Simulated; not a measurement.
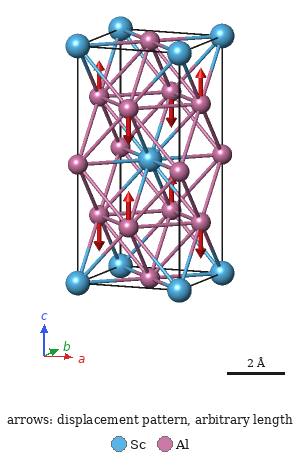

Normal modes of crystalline ScAl₃ relaxed at 7 GPa, space group I4/mmm (No. 139), at the zone centre. The optical levels lie at 176, 244 (×2), 273, 310 (×2), 345, 359 (×2) cm⁻¹. One mode is drawn. The red arrows give the relative displacements of the atoms. A ball-and-stick model of the conventional cell (2 times the calculation's cell), seen slightly off an axis. Lengths and directions refer to the drawn axes.

These are results of DFT LDA, scalar-relativistic, plane waves, PAW, not measurements. (plane-wave cutoff 420 eV; k-point mesh 16 × 16 × 16; occupations fermi dirac; smearing width 0.15 eV; target pressure 7 GPa; no spin polarisation)

The frequencies depend somewhat on the k-mesh and the smearing.

To which level does it belong?

Answer. The level at 273 cm⁻¹. This is the B₁g mode, optical level 3 of 6, counted from below, Raman-active by symmetry. The Sc and Al (2b) atoms stay at rest; all motion is along c; atoms of one kind move against one another, with no net shift of their sublattice.

The LDA phonon run behind this needed 12 min of wall time on one thread of Intel Xeon at 2.5 GHz (Skylake/Cascade Lake), with a peak memory of 2.1 GiB. The host was shared, so the time is rough. The program was a development build.
